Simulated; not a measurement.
B$_{18}$H$_{2}$SeN$_{18}$ (slab)

```xyz
39
Lattice="7.5193 0.0000 0.0000 -3.7597 6.5119 0.0000 0.0000 0.0000 22.3891" Properties=species:S:1:pos:R:3 pbc="T T T"
B     1.2532    0.7235    8.0001
B     0.0000    2.8942    8.0001
B    -1.2532    5.0648    8.0001
B     3.7597    0.7235    8.0001
B     2.5065    2.8942    8.0001
B     1.2532    5.0648    8.0001
B     6.2661    0.7235    8.0001
B     5.0129    2.8942    8.0001
B     3.7597    5.0648    8.0001
N     0.0000    1.4471    8.0001
N    -1.2532    3.6178    8.0001
N    -2.5065    5.7884    8.0001
N     2.5064    1.4471    8.0001
N     1.2532    3.6178    8.0001
N     0.0000    5.7884    8.0001
N     5.0129    1.4471    8.0001
N     3.7597    3.6178    8.0001
N     2.5065    5.7884    8.0001
B     0.0181    1.4439   11.3542
B    -1.2347    3.6149   11.3585
B    -2.4882    5.7854   11.3605
B     2.5255    1.4451   11.3520
B     1.2727    3.6150   11.3542
B     0.0191    5.7853   11.3609
B     5.0319    1.4441   11.3589
B     3.7779    3.6150   11.3560
B     2.5250    5.7854   11.3598
N     1.2720    0.7211   11.3573
N     0.0185    2.8913   11.3553
N    -1.2347    5.0621   11.3643
N     3.7782    0.7207   11.3616
N     2.5252    2.8915   11.3464
N     1.2718    5.0618   11.3602
N     6.2847    0.7207   11.3578
N     5.0315    2.8914   11.3614
N     3.7784    5.0621   11.3609
Se    0.9315    2.1592   14.7531
H     0.2355    2.9195   15.8155
H     1.8469    1.5823   15.7624
```

These are results of DFT PBE+D3(BJ), scalar-relativistic, plane waves, PAW, not measurements.

**What can the converged valence pseudo-density and electron localisation function tell about the bonding?**

B–N (1.45 Å): ρ at the midpoint is about 1.8 e/Å³; the ELF peaks at about 0.95 between the atoms (a polar covalent bond).
Se–H (1.48 Å): ρ is about 1.5 e/Å³ halfway; the ELF climbs to about 1 towards the hydrogen, as it does in any bond to H (a covalent bond by its length).

**Does the calculation make it a metal, or give it a gap?**

It is gapped, with a Kohn–Sham gap of 4.2 eV on the k-point mesh (the band edges may lie off the mesh, which would make the gap smaller).

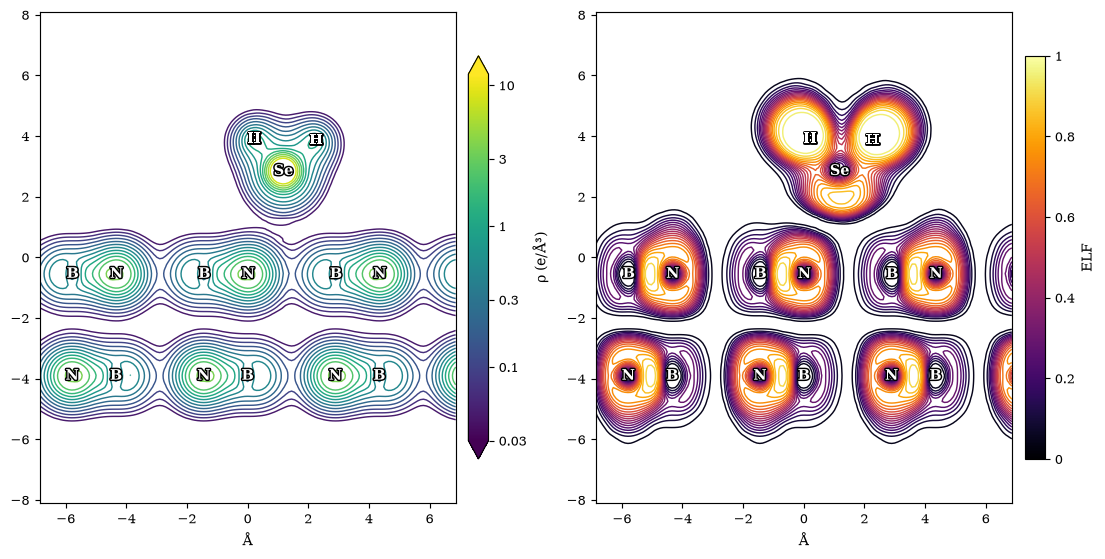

Computed valence pseudo-density and electron localisation function on the (110) plane of the calculation cell, a cut from vacuum to vacuum, in this order. 

Cost: the PBE+D3(BJ) relaxation behind this (39 atoms in its input) took 2.5 min on 4 threads of Intel Xeon 6975P-C (Granite Rapids), with a peak memory of 2.8 GiB. Command: `dft run input.yaml --threads 4 --pin off --max-ram 10240MiB --backend cpu --events-out ev --progress --plain --runs-dir out`. The host was shared with other jobs. The program was a development build.
